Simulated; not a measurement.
Al₉Ga₈N₁₅: several calculations on one system

## 1. Relaxation

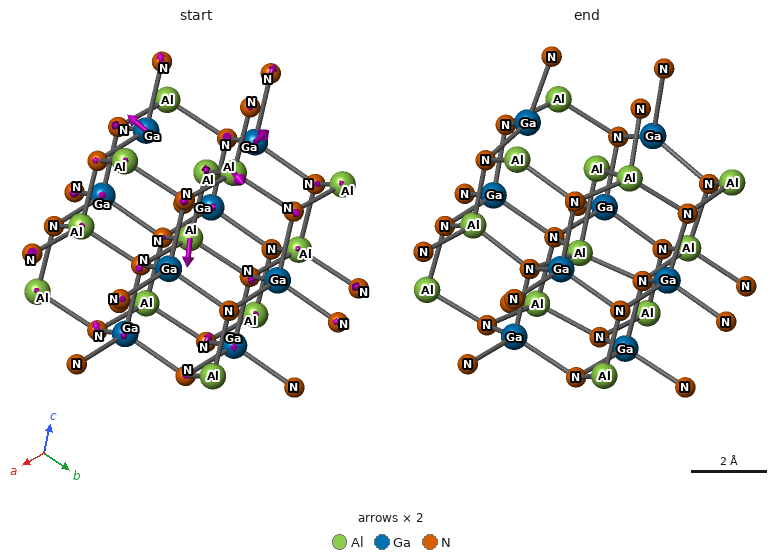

The structure of a defect cell of composition Al$_{9}$Ga$_{8}$N$_{15}$ before (left) and after (right) a relaxation, at one scale. The purple arrows give the displacements, 2 times their true length.

The picture is a ball-and-stick view of the atoms within 5.0 Å of the atom that moves most (axes of the cell of the calculation (origin shifted)), seen from a free direction.

Case: Al on a N site (g), charge +0, atoms relaxed at the host's cell.

Theory: DFT PBE, scalar-relativistic, plane waves, PAW.

The input:
```yaml
crystal:
  lattice:
    - [-6.3365469572, 0.0, -4.4631407452]
    - [6.3365469572, 0.0, -4.4631407452]
    - [0.0, -6.3365469572, 4.4631407452]
  atoms:
    - { symbol: Al, position: [1.0, 0.75, 0.25] }
    - { symbol: Al, position: [0.25, 0.0, 0.75] }
    - { symbol: Al, position: [0.25, 0.5, 0.25] }
    - { symbol: Al, position: [0.75, 0.0, 0.25] }
    - { symbol: Al, position: [1.0, 0.25, 0.75] }
    - { symbol: Al, position: [0.5, 0.75, 0.75] }
    - { symbol: Al, position: [0.5, 0.25, 0.25] }
    - { symbol: Al, position: [0.75, 0.5, 0.75] }
    - { symbol: Ga, position: [0.75, 0.75, 0.5] }
    - { symbol: Ga, position: [0.0, 0.0, 0.0] }
    - { symbol: Ga, position: [0.0, 0.5, 0.5] }
    - { symbol: Ga, position: [0.5, 0.0, 0.5] }
    - { symbol: Ga, position: [0.75, 0.25, 0.0] }
    - { symbol: Ga, position: [0.25, 0.75, 0.0] }
    - { symbol: Ga, position: [0.25, 0.25, 0.5] }
    - { symbol: Ga, position: [0.5, 0.5, 0.0] }
    - { symbol: Al, position: [0.0058625417, 0.7558625417, 0.5] }
    - { symbol: "N", position: [0.2558625417, 0.0058625417, 0.0] }
    - { symbol: "N", position: [0.2558625417, 0.5058625417, 0.5] }
    - { symbol: "N", position: [0.7558625417, 0.0058625417, 0.5] }
    - { symbol: "N", position: [0.0058625417, 0.2558625417, 0.0] }
    - { symbol: "N", position: [0.5058625417, 0.7558625417, 0.0] }
    - { symbol: "N", position: [0.5058625417, 0.2558625417, 0.5] }
    - { symbol: "N", position: [0.7558625417, 0.5058625417, 0.0] }
    - { symbol: "N", position: [0.9941374583, 0.9941374583, 0.25] }
    - { symbol: "N", position: [0.2441374583, 0.2441374583, 0.75] }
    - { symbol: "N", position: [0.2441374583, 0.7441374583, 0.25] }
    - { symbol: "N", position: [0.7441374583, 0.2441374583, 0.25] }
    - { symbol: "N", position: [0.9941374583, 0.4941374583, 0.75] }
    - { symbol: "N", position: [0.4941374583, 0.9941374583, 0.75] }
    - { symbol: "N", position: [0.4941374583, 0.4941374583, 0.25] }
    - { symbol: "N", position: [0.7441374583, 0.7441374583, 0.75] }
  host:
    lattice:
      - [3.1682734786, 0.0, 0.0]
      - [0.0, 3.1682734786, 0.0]
      - [0.0, 0.0, 4.4631407452]
    atoms:
      - { symbol: Al, position: [0.5, 0.5, 0.5] }
      - { symbol: Ga, position: [0.0, 0.0, 0.0] }
      - { symbol: "N", position: [0.5, 0.0, 0.7382749166] }
      - { symbol: "N", position: [0.0, 0.5, 0.2617250834] }
basis:
  ecutwfc: 420
  xc_grid: 2
kpoints:
  mp_grid: { grid: [2, 2, 2], shift: [0.5, 0.5, 0.5] }
hamiltonian:
  xc: pbe
scf:
  occupations: { method: gaussian, width: 0.01 }
output:
  forces: true
  stress: false
  eigenvalues: true
  charged_corrections:
    defect_position: [0.00586254, 0.75586254, 0.5]
    epsilon: [[9.6244, 0.0, 0.0], [0.0, 9.6244, 0.0], [0.0, 0.0, 9.6691]]
  write_density: true
  write_potential: true
  elf: true
  volumetric_format: npy
relax:
  adjacent_minimum: "off"
  f_tol: 0.025
  max_steps: 45
```

Launched with:
```bash
dft run input.yaml --threads 4 --pin off --max-ram 10240MiB --backend cpu --events-out ev --progress --plain --runs-dir out
```

Q: What changed between the two?

A: The largest moves, 0.40 Å, are those of Al1 and Al2. Al1 goes along [1 1 −2]. Largest moves by element: Al 0.40 Å, Ga 0.33 Å, N 0.14 Å. The lattice vectors keep their values. Some distances before and after: Al1–Al17 1.908 → 2.365 Å, Ga11–Al17 1.968 → 2.225 Å, Al1–N25 1.908 → 1.847 Å, Ga10–N21 1.968 → 1.916 Å. Bond angles that change, for instance: Al17–Al1–N24 112.3° → 93.6°, N25–Al1–N27 112.3° → 125.5°, Al1–Al17–Al2 112.3° → 100.0°. After 7 accepted moves (10 points after the start) the energy has fallen by 6.257 eV per cell of the calculation. The largest force component goes from 8.9 to 0.011 eV/Å. The line search rejected the trial steps at points 3, 5 of the run, counted from 0. 1 step only repeated the SCF at the same geometry.

Limits of the set-up: the periodic images lie only 7.8 Å apart, so the values are limited by the cell's size.

## 2. Relaxation

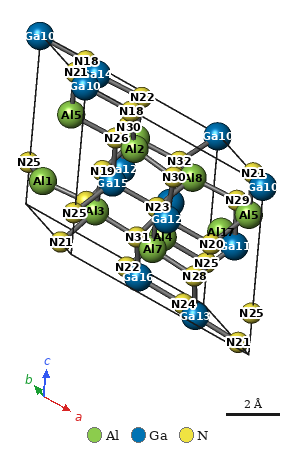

Starting structure of a defect cell of composition Al$_{9}$Ga$_{8}$N$_{15}$ (cell charge −1). The picture is a ball-and-stick view of the cell of the calculation, seen slightly off an axis.

Case: Al on a N site (g), charge -1, atoms relaxed at the host's cell.

The calculation used DFT PBE, scalar-relativistic, plane waves, PAW.

Input file:
```yaml
crystal:
  lattice:
    - [-6.3365469572, 0.0, -4.4631407452]
    - [6.3365469572, 0.0, -4.4631407452]
    - [0.0, -6.3365469572, 4.4631407452]
  atoms:
    - { symbol: Al, position: [1.0190481509, 0.7690481509, 0.2140675559], spin: 0.2 }
    - { symbol: Al, position: [0.304980595, 0.054980595, 0.7859324441], spin: 0.2 }
    - { symbol: Al, position: [0.2404593987, 0.4968102799, 0.2481221043] }
    - { symbol: Al, position: [0.7468102799, -0.0095406013, 0.2481221043] }
    - { symbol: Al, position: [0.9986881756, 0.2423372944, 0.7518778957] }
    - { symbol: Al, position: [0.4923372944, 0.7486881756, 0.7518778957] }
    - { symbol: Al, position: [0.501673918, 0.251673918, 0.2535825547] }
    - { symbol: Al, position: [0.7480913634, 0.4980913634, 0.7464174453] }
    - { symbol: Ga, position: [0.7053204658, 0.743571869, 0.5], spin: 0.2 }
    - { symbol: Ga, position: [-0.0040047324, 0.00133081, -0.0120249213] }
    - { symbol: Ga, position: [-0.006428131, 0.4553204658, 0.5], spin: 0.2 }
    - { symbol: Ga, position: [0.4978895408, 0.0036737765, 0.5] }
    - { symbol: Ga, position: [0.7633557313, 0.2580201889, 0.0120249213] }
    - { symbol: Ga, position: [0.25133081, 0.7459952676, -0.0120249213] }
    - { symbol: Ga, position: [0.2536737765, 0.2478895408, 0.5] }
    - { symbol: Ga, position: [0.5080201889, 0.5133557313, 0.0120249213] }
    - { symbol: Al, position: [-0.0082384257, 0.7417615743, 0.5], spin: 0.2 }
    - { symbol: "N", position: [0.2540836593, 0.0040836593, -0.0068959697] }
    - { symbol: "N", position: [0.2610854081, 0.4980280655, 0.5] }
    - { symbol: "N", position: [0.7480280655, 0.0110854081, 0.5] }
    - { symbol: "N", position: [0.0054855465, 0.2554855465, 0.0] }
    - { symbol: "N", position: [0.5054855465, 0.7554855465, 0.0] }
    - { symbol: "N", position: [0.5059305662, 0.2559305662, 0.5] }
    - { symbol: "N", position: [0.7609796289, 0.5109796289, 0.0068959697] }
    - { symbol: "N", position: [0.9958663705, 1.0050673969, 0.2414235613] }
    - { symbol: "N", position: [0.2544428092, 0.2636438356, 0.7585764387] }
    - { symbol: "N", position: [0.2550673969, 0.7458663705, 0.2414235613] }
    - { symbol: "N", position: [0.7300446332, 0.221576042, 0.2381742918] }
    - { symbol: "N", position: [0.9918703414, 0.4834017502, 0.7618257082] }
    - { symbol: "N", position: [0.5136438356, 1.0044428092, 0.7585764387] }
    - { symbol: "N", position: [0.471576042, 0.4800446332, 0.2381742918] }
    - { symbol: "N", position: [0.7334017502, 0.7418703414, 0.7618257082] }
  host:
    lattice:
      - [3.1682734786, 0.0, 0.0]
      - [0.0, 3.1682734786, 0.0]
      - [0.0, 0.0, 4.4631407452]
    atoms:
      - { symbol: Al, position: [0.5, 0.5, 0.5] }
      - { symbol: Ga, position: [0.0, 0.0, 0.0] }
      - { symbol: "N", position: [0.5, 0.0, 0.7382749166] }
      - { symbol: "N", position: [0.0, 0.5, 0.2617250834] }
total_charge: -1
basis:
  ecutwfc: 420
  xc_grid: 2
kpoints:
  mp_grid: { grid: [2, 2, 2], shift: [0.5, 0.5, 0.5] }
hamiltonian:
  xc: pbe
scf:
  occupations: { method: gaussian, width: 0.01 }
output:
  forces: true
  stress: false
  eigenvalues: true
  populations: true
  charged_corrections:
    defect_position: [0.00586254, 0.75586254, 0.5]
    epsilon: [[9.6244, 0.0, 0.0], [0.0, 9.6244, 0.0], [0.0, 0.0, 9.6691]]
  write_density: true
  write_potential: true
  elf: true
  volumetric_format: npy
magnetization:
  spin_polarized: true
relax:
  adjacent_minimum: "off"
  f_tol: 0.025
  max_steps: 45
```

Run as
```bash
dft run input.yaml --threads 4 --pin off --max-ram 10240MiB --backend cpu --events-out ev --progress --plain --runs-dir out
```

**Where does the relaxation end?**

The largest moves, 0.11 Å, are those of N18 and N24. N24 goes along [−1 −1 −2]. By element the largest moves are N 0.11 Å, Al 0.08 Å, Ga 0.05 Å. The lattice vectors keep their values. Some distances before and after: Al1–Al17 2.365 → 2.297 Å, Al7–N18 1.955 → 1.900 Å, Al1–N25 1.847 → 1.878 Å, Al7–N23 1.888 → 1.876 Å. Among the angles between lasting bonds that change: Al17–Al1–N24 93.6° → 100.1°, Al1–Al17–Al2 100.0° → 106.0°, N25–Al1–N27 125.5° → 121.5°. After 5 accepted moves (6 points after the start) the energy has fallen by 0.262 eV per cell of the calculation. The largest force component goes from 1.2 to 0.0048 eV/Å. 1 step only repeated the SCF at the same geometry.

After the run, drawn alike:

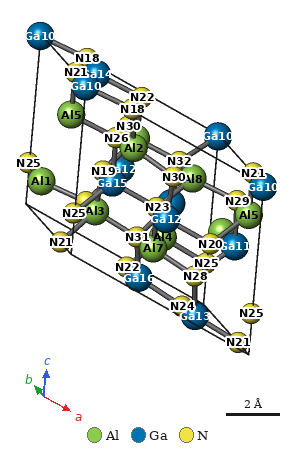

Limits of the set-up: the periodic images lie only 7.8 Å apart, so the values are limited by the cell's size; the cell is charged, on a uniform background, and energies carry no finite-size correction.

## 3. Defect

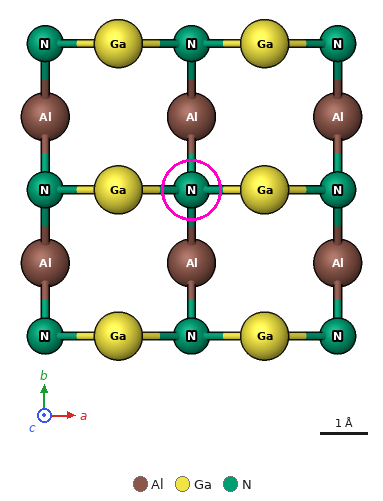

Perfect AlGaN2. The picture is a ball-and-stick view of the atoms within 4.6 Å of one point, in a slice 3.4 Å thick across the line of sight, seen along the c axis.

These are results of DFT PBE, scalar-relativistic, plane waves, PAW, not measurements. Settings: plane-wave cutoff 420 eV; k-point mesh 2 × 2 × 2; occupations gaussian; smearing width 0.01 eV; mesh shifted by (0.5, 0.5, 0.5); no spin polarisation. The cell is small and the k-mesh coarse, so the numbers are rough. The axes drawn are those of the host's conventional cell.

A nitrogen atom is replaced by aluminium at the ringed place, in charge state 0. The supercell has 32 sites, and the atoms are relaxed at the host's cell.

How do the neighbours respond?

Answer. In the host the N atom has 2 Al at 1.91 Å, 2 Ga at 1.97 Å; the Al atom ends with 2 Ga at 2.22 Å, 2 Al at 2.36 Å. Of the host's atoms, an aluminium atom moves furthest from its site, by 0.40 Å. The Al atom itself moves 0.12 Å from where it was put. Relaxing the atoms from the host's sites lowers the energy by 6.26 eV. At a tolerance of 0.02 Å the relaxed supercell has space group Fmm2.

The relaxed defect, seen from the same direction:

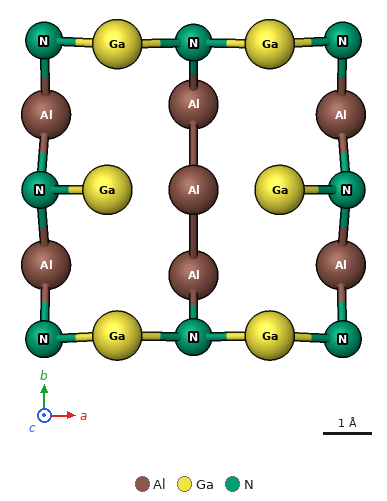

Wall times with 32 atoms in the input, where recorded: PBE single point, 12 s on 4 threads of Arm Neoverse N1; PBE relaxation (2 runs), 91 s to 2 min each on 4 threads of Arm Neoverse V1. This isn't a like-for-like benchmark. The machines were shared with other jobs. The program was a development build.
